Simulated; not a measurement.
# SnS2: convergence and cost, part 3 of 4

The task, for SnS2: make a base run at the listed cell, then sweep the plane-wave cutoff.

DFT PBE, scalar-relativistic, plane waves, PAW.

## (9) Plane-wave cutoff set to 380 eV

File input.yaml:

```yaml
crystal:
  lattice:
    - [3.6758468805, 0.0, 0.0]
    - [-1.8379234402, 3.1833767789, 0.0]
    - [0.0, 0.0, 12.33894862]
  atoms:
    - { symbol: Sn, position: [0.3333333333, 0.6666666667, 0.62501007] }
    - { symbol: Sn, position: [0.6666666667, 0.3333333333, 0.12501007] }
    - { symbol: S, position: [0.6666666667, 0.3333333333, 0.74340412] }
    - { symbol: S, position: [0.3333333333, 0.6666666667, 0.24340412] }
    - { symbol: S, position: [0.0, 0.0, 0.00658781] }
    - { symbol: S, position: [0.0, 0.0, 0.50658781] }
basis:
  ecutwfc: 380
kpoints:
  mp_grid: { grid: [12, 12, 4] }
hamiltonian:
  xc: pbe
scf:
  occupations: { method: gaussian, width: 0.02 }
output:
  forces: true
  stress: true
  eigenvalues: true
```

Command:

```bash
$ dft run input.yaml --threads 1 --pin off --max-ram 2560MiB --backend cpu --events-out ev --progress --plain --runs-dir out
```

The program printed:

```text
Warning: basis.ecutwfc = 380 eV is below the records' recommended 420 eV, and the density's cutoff is lower with it unless basis.ecutrho_ratio is high enough to keep the records' density cutoff: compare with a run at a higher cutoff
Warning: RAYON_NUM_THREADS=1 ignored (pool sized by the plan → 1); use --threads N
Engine: dft, x86_64-unknown-linux-gnu
Pseudopotentials: kind: paw
Pseudopotential: Sn, paw, valence charge 14, recommended cutoff 420 eV (normal), Sn.paw
Pseudopotential: S, paw, valence charge 6, recommended cutoff 420 eV (normal), S.paw
Functional definition: PBE
  parameter kappa = 0.804
  parameter beta = 0.06672455060314922
  exchange = pbe_x(kappa = kappa, mu = beta*pi^2/3)
  correlation = pbe_c(beta = beta)
Crystal: 6 atoms, lattice volume = 144.386 Å³
Basis set: ecut = 380 eV, 2421 PW (Γ), exchange–correlation on 48×48×160 points (8 copies of the dense FFT grid, shifted against one another)
Bands: 32, of which v1, the nominal top of the filled ones, is band 26 counted from 1 (25 counted from 0)
Symmetry: 12 space group operations
Space group: P63mc (ITA 186), of the structure as read, at distance tolerance 5.2e-5 Å
k-points: 57 of 576 (time reversal used)
Non-local potential: Sn, projectors of the file, l = 0: 2, l = 1: 2, l = 2: 2, l = 3: 2
Non-local potential: S, projectors of the file, l = 0: 2, l = 1: 2, l = 2: 2
PAW form: soft (Blöchl's): semilocal exchange-correlation on the pseudo side does not see the compensation charge
PAW one-centre angular grid: Sn, 590 points (default); XC on 64 Gauss nodes
PAW one-centre angular grid: S, 110 points (default); XC on 64 Gauss nodes
Initial density: superposition of atomic densities (neutral atoms: chi_scale 0, normalization atom), corrected by the library's trained network
Initial wavefunctions: pseudopotential atomic-orbital guess
Functional: x = pbe(κ = 0.804, μ = 0.2195149727645171), c = pbe(β = 0.06672455060314922)
SCF iter   1: F=—  HF=-15658.905542 eV  |F-HF|=—  |Δ(HF+E_count)|=         —  Δρ=1.20e-3  dr2=1.09e-3  ethr=1.77e-3  ⟨swp⟩=7.3  Hψ=8584  notcnv=0
preconditioner: auto → Resta (q_TF=auto, 2.301 Å⁻¹)  ε∞=3.1  [insulator: Δε(μ)=1.431 eV  Ē_g=15.533 eV  σ=0.020 eV  W_gap=1.00  n_scr=38 (ndim 8)  ℏωp=22.3 eV  f_vac=0.053  D(μ)=0.00/eV (n_scr^D=0)  ε∞_Penn≈3.1]
SCF iter   2: F=—  HF=-15658.904773 eV  |F-HF|=—  |Δ(HF+E_count)|=   7.69e-4  Δρ=6.58e-4  dr2=4.51e-4  ethr=2.09e-6  ⟨swp⟩=2.2  Hψ=3863  notcnv=0  defer=41
SCF iter   3: F=—  HF=-15658.904971 eV  |F-HF|=—  |Δ(HF+E_count)|=   1.99e-4  Δρ=2.67e-4  dr2=5.21e-5  ethr=8.66e-7  ⟨swp⟩=2.0  Hψ=3191  notcnv=0  defer=17
automatic band count: iteration 3 solves 31 bands in place of 32: the levels show a gap, and the empty bands left out lie too high to hold charge; the band table lists the bands solved (type scf.n_extra_bands for more)
SCF iter   4: F=—  HF=-15658.905170 eV  |F-HF|=—  |Δ(HF+E_count)|=   1.99e-4  Δρ=1.08e-4  dr2=1.27e-5  ethr=1.00e-7  ⟨swp⟩=3.0  Hψ=3476  notcnv=0  defer=17
SCF iter   5: F=—  HF=-15658.905165 eV  |F-HF|=—  |Δ(HF+E_count)|=   5.79e-6  Δρ=1.35e-5  dr2=3.70e-7  ethr=2.45e-8  ⟨swp⟩=2.0  Hψ=3198  notcnv=0  defer=17
SCF iter   6: F=-15658.905165 eV  HF=-15658.905165 eV  |F-HF|=1.37e-8  |Δ(HF+E_count)|=   2.34e-9  Δρ=5.56e-6  dr2=4.41e-8  ethr=1.92e-10  ⟨swp⟩=8.5  Hψ=7666  notcnv=0
SCF 1 converged in 6 iterations: F = -15658.905165 eV  dr2 = 4.41e-8
SCF converged after 6 iterations
Free energy (F): -15658.905165 eV
Harris-Foulkes:  -15658.905165 eV  (|F-HF|=1.37e-8)
Internal energy: -15658.905165 eV  (E = F + TS)
E sigma→0 (E₀):  -15658.905165 eV
Fermi energy:    6.301462 eV
--- Per-component energies (eV) ---
  E_band       = -277.071642
  E_kinetic    = 801.078733
  E_local      = -3505.384522  (includes V_loc(G=0)·N_el)
  E_nonlocal   = 54.081419
  E_hartree    = 1830.312696
  E_xc         = -1149.322468
  E_vxc        = -537.368075  (∫ρ·V_xc dr)
  E_paw        = -10686.657761  (= ΣΔE_a)
  E_vpaw       = -750.100477  (= ΣTr[D̂ρ^β])
  E_aug_tail   = 0.000004  (compensation charges beyond the density's cutoff)
  E_ewald      = -3003.013266
  E_smearing   = -0.000000  (= −TS)
  E_closure    = 0.000000  (closes the sum)
  Σ components = -15658.905165   (vs F -15658.905165, Δ=0.00e0)
--- Forces (eV/Å), atoms counted from 1 ---
  atom   1  Sn     0.00000000     0.00000000     0.00144439
  atom   2  Sn     0.00000000    -0.00000000     0.00144439
  atom   3  S      0.00000000     0.00000000     0.23462438
  atom   4  S     -0.00000000    -0.00000000     0.23462438
  atom   5  S      0.00000000     0.00000000    -0.23605618
  atom   6  S     -0.00000000    -0.00000000    -0.23605618
  max |Σ_I F_I| component: 2.52e-5 eV/Å
--- Stress (GPa, compression-positive) ---
        2.102908       0.000000       0.000000
        0.000000       2.102908       0.000000
        0.000000       0.000000       2.435221
  P = ⅓ Tr σ = 2.2137 GPa (22.137 kbar)
--- Band table (eV; the first three rows and the last of 57) ---
  k-point 0: bands = ["-15.2037", "-15.2037", "-15.2037", "-15.2037", "-15.1639", "-15.1638", "-15.1382", "-15.1382", "-15.1381", "-15.1381", "-7.9406", "-7.8459", "-6.2116", "-6.0030", "0.3802", "1.0821", "4.1109", "4.9943", "4.9943", "5.0563", "5.0563", "5.3728", "5.3728", "5.4456", "5.4456", "5.5400", "7.6031", "8.5505", "9.3133", "9.3963", "10.9334"]
  k-point 1: bands = ["-15.2037", "-15.2037", "-15.2037", "-15.2037", "-15.1639", "-15.1638", "-15.1382", "-15.1382", "-15.1381", "-15.1381", "-7.9278", "-7.8610", "-6.1805", "-6.0331", "0.4673", "0.9577", "4.3094", "5.0020", "5.0020", "5.0455", "5.0455", "5.2935", "5.3851", "5.3851", "5.4362", "5.4362", "7.7959", "8.4455", "9.3248", "9.3835", "10.9444"]
  k-point 2: bands = ["-15.2037", "-15.2037", "-15.2037", "-15.2037", "-15.1638", "-15.1638", "-15.1381", "-15.1381", "-15.1381", "-15.1381", "-7.8955", "-7.8955", "-6.1063", "-6.1063", "0.6949", "0.6949", "4.7822", "4.7822", "5.0224", "5.0224", "5.0224", "5.0224", "5.4120", "5.4120", "5.4120", "5.4120", "8.1588", "8.1588", "9.3536", "9.3536", "10.9709"]
  k-point 56: bands = ["-15.2261", "-15.2261", "-15.2261", "-15.2261", "-15.1369", "-15.1369", "-15.1369", "-15.1369", "-15.1153", "-15.1153", "-5.5516", "-5.5516", "-5.5512", "-5.5512", "-1.3726", "-1.3726", "1.9840", "1.9840", "1.9916", "1.9916", "2.4146", "2.4146", "4.9355", "4.9355", "4.9366", "4.9366", "8.2784", "8.2784", "11.7912", "11.7912", "11.8468"]
```

Wall time 9.7 s (1 thread of Intel Xeon 6975P-C (Granite Rapids), shared host); peak memory 0.5 GiB.

Result: -2609.8175 eV/atom at zero smearing, pressure 2.21 GPa, largest force 0.236 eV/Å and a gap of 1.43 eV on the mesh. The log warns that the cutoff lies under the recommended one.

## (10) Plane-wave cutoff set to 460 eV

Changes to input.yaml since step 9:

```diff
@@ -13,3 +13,3 @@
 basis:
-  ecutwfc: 380
+  ecutwfc: 460
 kpoints:
@@ -24 +24,5 @@
   eigenvalues: true
+  write_density: true
+  write_potential: true
+  elf: true
+  volumetric_format: npy
```

Command:

```bash
$ dft run input.yaml --threads 1 --pin off --max-ram 2560MiB --backend cpu --events-out ev --progress --plain --runs-dir out
```

The program printed:

```text
Warning: RAYON_NUM_THREADS=1 ignored (pool sized by the plan → 1); use --threads N
[... 9 set-up lines as earlier in the session ...]
Crystal: 6 atoms, lattice volume = 144.386 Å³
Basis set: ecut = 460 eV, 3223 PW (Γ), exchange–correlation on 54×54×180 points (8 copies of the dense FFT grid, shifted against one another)
Bands: 32, of which v1, the nominal top of the filled ones, is band 26 counted from 1 (25 counted from 0)
[... 2 set-up lines as earlier in the session ...]
k-points: 57 of 576 (time reversal used)
[... 8 set-up lines as earlier in the session ...]
SCF iter   1: F=—  HF=-15658.916870 eV  |F-HF|=—  |Δ(HF+E_count)|=         —  Δρ=1.14e-3  dr2=1.05e-3  ethr=1.77e-3  ⟨swp⟩=7.4  Hψ=8617  notcnv=0
preconditioner: auto → Resta (q_TF=auto, 2.301 Å⁻¹)  ε∞=3.1  [insulator: Δε(μ)=1.431 eV  Ē_g=15.532 eV  σ=0.020 eV  W_gap=1.00  n_scr=38 (ndim 8)  ℏωp=22.3 eV  f_vac=0.053  D(μ)=0.00/eV (n_scr^D=0)  ε∞_Penn≈3.1]
SCF iter   2: F=—  HF=-15658.916111 eV  |F-HF|=—  |Δ(HF+E_count)|=   7.59e-4  Δρ=6.38e-4  dr2=4.33e-4  ethr=2.02e-6  ⟨swp⟩=2.2  Hψ=3911  notcnv=0  defer=58
SCF iter   3: F=—  HF=-15658.916354 eV  |F-HF|=—  |Δ(HF+E_count)|=   2.43e-4  Δρ=2.98e-4  dr2=7.77e-5  ethr=8.32e-7  ⟨swp⟩=2.0  Hψ=3221  notcnv=0  defer=58
SCF iter   4: F=—  HF=-15658.916293 eV  |F-HF|=—  |Δ(HF+E_count)|=   6.10e-5  Δρ=1.28e-4  dr2=1.72e-5  ethr=1.49e-7  ⟨swp⟩=2.9  Hψ=3545  notcnv=0  defer=58
SCF iter   5: F=—  HF=-15658.916285 eV  |F-HF|=—  |Δ(HF+E_count)|=   7.93e-6  Δρ=1.36e-5  dr2=5.22e-7  ethr=3.32e-8  ⟨swp⟩=2.0  Hψ=3200  notcnv=0  defer=58
SCF iter   6: F=-15658.916285 eV  HF=-15658.916285 eV  |F-HF|=2.03e-8  |Δ(HF+E_count)|=   2.63e-8  Δρ=4.19e-6  dr2=2.32e-8  ethr=1.92e-10  ⟨swp⟩=14.0  Hψ=14193  notcnv=0
SCF 1 converged in 6 iterations: F = -15658.916285 eV  dr2 = 2.32e-8
SCF converged after 6 iterations
Free energy (F): -15658.916285 eV
Harris-Foulkes:  -15658.916285 eV  (|F-HF|=2.03e-8)
Internal energy: -15658.916285 eV  (E = F + TS)
E sigma→0 (E₀):  -15658.916285 eV
Fermi energy:    6.300941 eV
--- Per-component energies (eV) ---
  E_band       = -277.118831
  E_kinetic    = 801.257030
  E_local      = -3505.446706  (includes V_loc(G=0)·N_el)
  E_nonlocal   = 53.965566
  E_hartree    = 1830.347742
  E_xc         = -1149.354620
  E_vxc        = -537.398079  (∫ρ·V_xc dr)
  E_paw        = -10686.672038  (= ΣΔE_a)
  E_vpaw       = -750.193428  (= ΣTr[D̂ρ^β])
  E_aug_tail   = 0.000008  (compensation charges beyond the density's cutoff)
  E_ewald      = -3003.013266
  E_smearing   = -0.000000  (= −TS)
  E_closure    = 0.000000  (closes the sum)
  Σ components = -15658.916285   (vs F -15658.916285, Δ=0.00e0)
--- Forces (eV/Å), atoms counted from 1 ---
  atom   1  Sn    -0.00000000     0.00000000     0.00142850
  atom   2  Sn    -0.00000000    -0.00000000     0.00142850
  atom   3  S      0.00000000     0.00000000     0.23050257
  atom   4  S     -0.00000000    -0.00000000     0.23050257
  atom   5  S      0.00000000     0.00000000    -0.23192067
  atom   6  S      0.00000000    -0.00000000    -0.23192067
  max |Σ_I F_I| component: 2.08e-5 eV/Å
--- Stress (GPa, compression-positive) ---
        2.071516       0.000000       0.000000
        0.000000       2.071516      -0.000000
        0.000000       0.000000       2.408258
  P = ⅓ Tr σ = 2.1838 GPa (21.838 kbar)
--- Band table (eV; the first three rows and the last of 57) ---
  k-point 0: bands = ["-15.2056", "-15.2056", "-15.2055", "-15.2055", "-15.1658", "-15.1657", "-15.1401", "-15.1401", "-15.1401", "-15.1401", "-7.9406", "-7.8458", "-6.2119", "-6.0033", "0.3801", "1.0820", "4.1099", "4.9931", "4.9931", "5.0549", "5.0549", "5.3727", "5.3727", "5.4455", "5.4455", "5.5389", "7.6031", "8.5506", "9.3119", "9.3951", "10.9327", "10.9327"]
  k-point 1: bands = ["-15.2055", "-15.2055", "-15.2055", "-15.2055", "-15.1658", "-15.1658", "-15.1401", "-15.1401", "-15.1401", "-15.1401", "-7.9277", "-7.8609", "-6.1808", "-6.0334", "0.4672", "0.9576", "4.3083", "5.0009", "5.0009", "5.0443", "5.0443", "5.2924", "5.3849", "5.3849", "5.4361", "5.4361", "7.7960", "8.4456", "9.3235", "9.3823", "10.9437", "10.9437"]
  k-point 2: bands = ["-15.2055", "-15.2055", "-15.2055", "-15.2055", "-15.1658", "-15.1658", "-15.1401", "-15.1401", "-15.1401", "-15.1401", "-7.8954", "-7.8954", "-6.1066", "-6.1066", "0.6949", "0.6949", "4.7811", "4.7811", "5.0212", "5.0212", "5.0212", "5.0212", "5.4119", "5.4119", "5.4119", "5.4119", "8.1588", "8.1588", "9.3522", "9.3522", "10.9701", "10.9701"]
  k-point 56: bands = ["-15.2280", "-15.2280", "-15.2279", "-15.2279", "-15.1389", "-15.1389", "-15.1388", "-15.1388", "-15.1173", "-15.1173", "-5.5519", "-5.5519", "-5.5514", "-5.5514", "-1.3724", "-1.3724", "1.9839", "1.9839", "1.9915", "1.9915", "2.4145", "2.4145", "4.9350", "4.9350", "4.9361", "4.9361", "8.2782", "8.2782", "11.7900", "11.7900", "11.8455", "11.8455"]
```

Wall time 19 s (1 thread of Intel Xeon 6975P-C (Granite Rapids), shared host); peak memory 0.55 GiB.

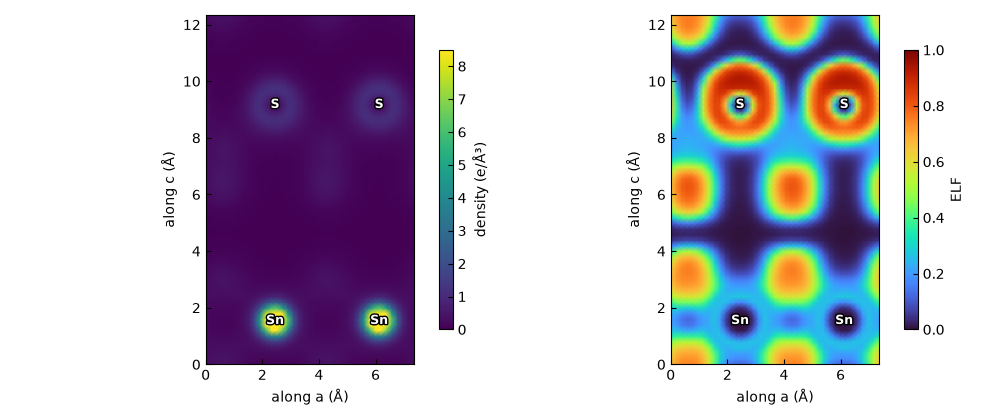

Density (left) and ELF (right) in a lattice plane of the grid's cell (edges 3.68 and 12.34 Å, at 0.333 of the third edge), which holds Sn and S. Only atoms in the plane are labelled; the density scale stops at 8.49 e/Å³. Both are smooth fields of the valence electrons: close to the nuclei they are not physical.

Maxima of ELF outside the ion cores: 0.94 beside S, off the lines to its neighbours, 0.9 Å from S; 0.88 on the S–Sn line, 0.8 Å from S.

This run gives -2609.8194 eV/atom at zero smearing, pressure 2.18 GPa, largest force 0.232 eV/Å and a gap of 1.43 eV on the mesh.

## (11) Plane-wave cutoff set to 520 eV

Changes to input.yaml since step 10:

```diff
@@ -13,3 +13,3 @@
 basis:
-  ecutwfc: 460
+  ecutwfc: 520
 kpoints:
@@ -24,5 +24 @@
   eigenvalues: true
-  write_density: true
-  write_potential: true
-  elf: true
-  volumetric_format: npy
```

Command:

```bash
$ dft run input.yaml --threads 1 --pin off --max-ram 2560MiB --backend cpu --events-out ev --progress --plain --runs-dir out
```

The program printed (excerpt; [...] marks lines left out):

```text
[...]
SCF converged after 6 iterations
Free energy (F): -15658.918314 eV
[...]
E sigma→0 (E₀):  -15658.918314 eV
Fermi energy:    6.300868 eV
[...]
--- Forces (eV/Å), atoms counted from 1 ---
  atom   1  Sn     0.00000000     0.00000000     0.00142985
  atom   2  Sn    -0.00000000    -0.00000000     0.00142985
  atom   3  S      0.00000000     0.00000000     0.22981055
  atom   4  S      0.00000000    -0.00000000     0.22981055
  atom   5  S     -0.00000000     0.00000000    -0.23122793
  atom   6  S      0.00000000    -0.00000000    -0.23122793
[...]
--- Stress (GPa, compression-positive) ---
        2.066864       0.000000      -0.000000
        0.000000       2.066864       0.000000
       -0.000000       0.000000       2.404090
  P = ⅓ Tr σ = 2.1793 GPa (21.793 kbar)
--- Band table (eV; the first three rows and the last of 57) ---
[...]
```

It took 16 s on 1 thread of Intel Xeon 6975P-C (Granite Rapids), shared host; peak memory 0.6 GiB.

Result: -2609.8197 eV/atom at zero smearing, pressure 2.18 GPa, largest force 0.231 eV/Å and a gap of 1.43 eV on the mesh.

## (12) Plane-wave cutoff set to 600 eV

Changes to input.yaml since step 11:

```diff
@@ -13,3 +13,3 @@
 basis:
-  ecutwfc: 520
+  ecutwfc: 600
 kpoints:
```

Command:

```bash
$ dft run input.yaml --threads 1 --pin off --max-ram 2560MiB --backend cpu --events-out ev --progress --plain --runs-dir out
```

The program printed (excerpt; [...] marks lines left out):

```text
[...]
SCF converged after 6 iterations
Free energy (F): -15658.918831 eV
[...]
E sigma→0 (E₀):  -15658.918831 eV
Fermi energy:    6.300863 eV
[...]
--- Forces (eV/Å), atoms counted from 1 ---
  atom   1  Sn     0.00000000     0.00000000     0.00143446
  atom   2  Sn    -0.00000000    -0.00000000     0.00143446
  atom   3  S      0.00000000     0.00000000     0.22965364
  atom   4  S     -0.00000000    -0.00000000     0.22965364
  atom   5  S     -0.00000000     0.00000000    -0.23107983
  atom   6  S      0.00000000    -0.00000000    -0.23107983
[...]
--- Stress (GPa, compression-positive) ---
        2.065895       0.000000      -0.000000
        0.000000       2.065895       0.000000
       -0.000000       0.000000       2.403199
  P = ⅓ Tr σ = 2.1783 GPa (21.783 kbar)
--- Band table (eV; the first three rows and the last of 57) ---
[...]
```

It took 16 s on 1 thread of Intel Xeon 6975P-C (Granite Rapids), shared host; peak memory 0.67 GiB.

Read-out: -2609.8198 eV/atom at zero smearing, pressure 2.18 GPa, largest force 0.231 eV/Å and a gap of 1.43 eV on the mesh.

(Continued in part 4 of 4.)
